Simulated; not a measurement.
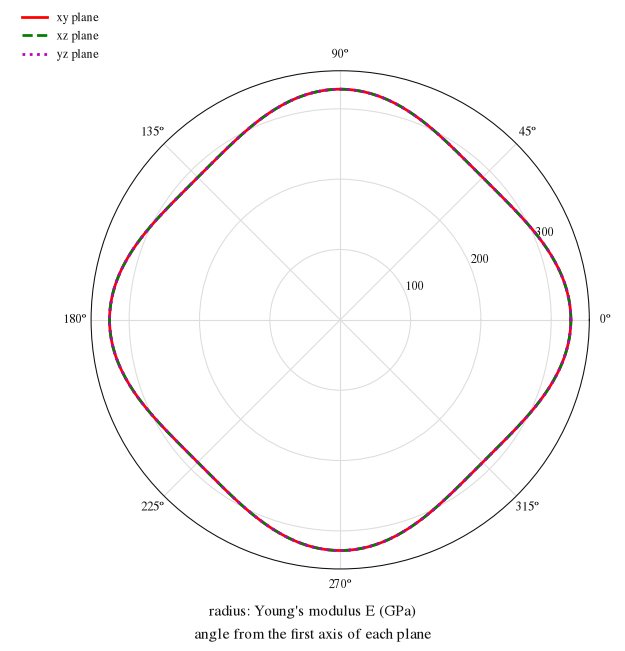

The picture above shows the Young's modulus as a function of direction in the xy, xz and yz planes for ZrOs, space group Pm-3m (No. 221).

Starting cell:
```xyz
2
Lattice="3.2195 0.0000 0.0000 0.0000 3.2195 0.0000 0.0000 0.0000 3.2195" Properties=species:S:1:pos:R:3 pbc="T T T"
Zr    1.6098    1.6098    1.6098
Os    0.0000    0.0000    0.0000
```

How it was computed, with an electronic-structure code: elastic stress-strain coefficients at zero temperature from small strains of the given cell, Voigt order xx yy zz yz xz xy, Cartesian axes of the cell vectors; plane waves with PAW datasets, Γ-centred k mesh. Level: PBEsol, no spin polarisation.

- wave cutoff: 420 eV
- k mesh: 14×14×14
- occupations: Fermi–Dirac
- smearing width: 0.15 eV
- ions: relaxed
- strain amplitude: 0.005

This calculation gives: bulk modulus 249.4 GPa, shear modulus 113.3 GPa, least Young's modulus over all directions 274.9 GPa and largest 327.9 GPa.

Now the cell is expanded by 1.7 % in volume, to 16.97 Å³/atom. How do these quantities change?

The bulk modulus falls from 249.4 to 233.0 GPa (−6.6 %), the shear modulus falls from 113.3 to 108.1 GPa (−4.6 %), the least Young's modulus over all directions falls from 274.9 to 259.0 GPa (−5.8 %) and the largest falls from 327.9 to 316.6 GPa (−3.4 %). The shift of the bulk modulus amounts to a pressure derivative K′ = −d ln K/d ln V of 4.09.

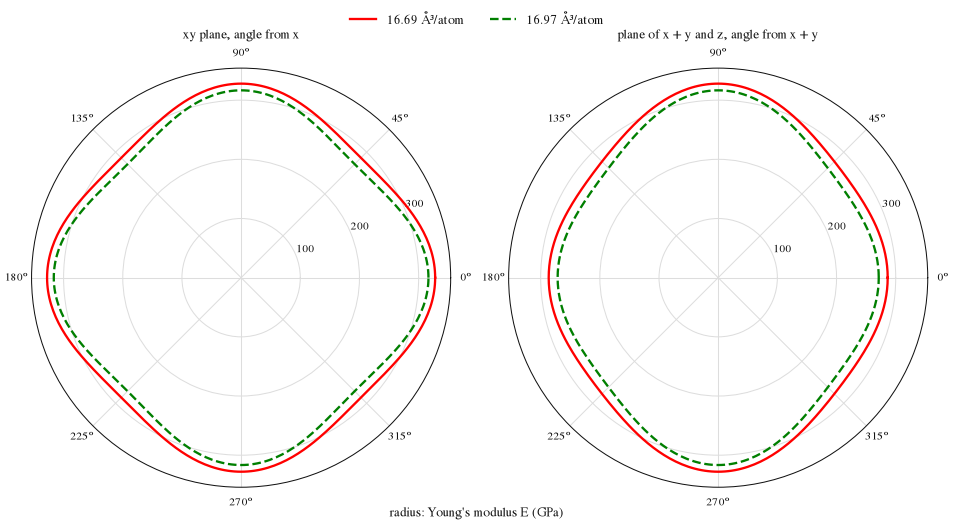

The two results together.

For both, limits of the calculation: metal sensitive to the k mesh.

Two timed runs behind this (PBEsol elastic-constant; inputs of 2 atoms) needed 1.8 min of wall time each, on one thread of Arm Neoverse V1. Launch command: `dft run input.yaml --threads 1 --pin off --max-ram 3072MiB --backend cpu --events-out ev --progress --plain --runs-dir out`. The hosts were shared, so the times are rough. The program was a development build.
